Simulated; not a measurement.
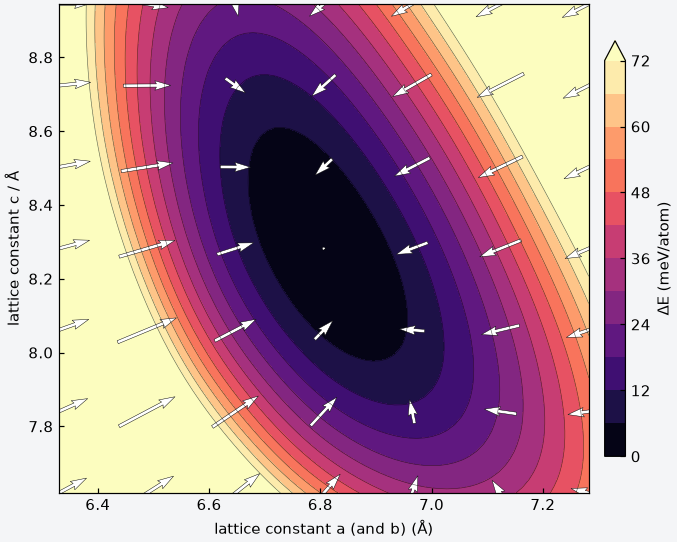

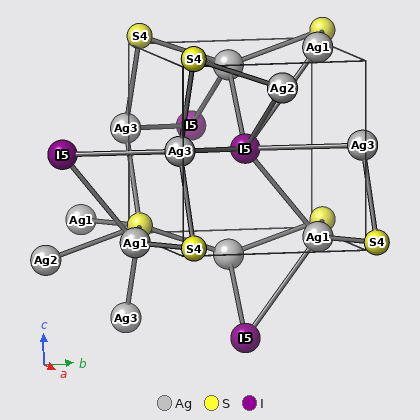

Energy landscape of Ag₃SI (R3, No. 146; 5 atoms in the cell). The energy is mapped over the lattice constants a and c of the conventional cell. First axis: lattice constant a (and b). Second axis: lattice constant c. Nothing is relaxed (fractional coordinates fixed). The scan uses a 7 × 7 grid. Points are written as (first, second). Energies are in meV/atom, from the lowest grid point. All numbers below come from DFT PBEsol, scalar-relativistic, plane waves, PAW. Settings: cutoff 420 eV, k-mesh 9×9×9, gaussian smearing 0.05 eV, no spin polarisation.

Drawn: filled contours, arrows along the force (downhill), their lengths compressed, one colour for all values above the top of the scale. Between grid points the surface is interpolated. The second picture is the structure at the lowest point

What does the map say about the system?

The lowest grid point is at (6.806 Å, 8.282 Å). No other kind of well shows on this grid. The highest grid point, (6.330 Å, 7.619 Å), lies 307 meV/atom above the lowest. Round the minimum the valley is strongly tilted: raising lattice constant a (and b) shifts the best value of lattice constant c downwards (coupling k₁₂/√(k₁₁k₂₂) about 0.6).

Time for the 49 points that were run: 14 min on 1 thread of AMD EPYC 9R45 (Zen 5), on a shared host.
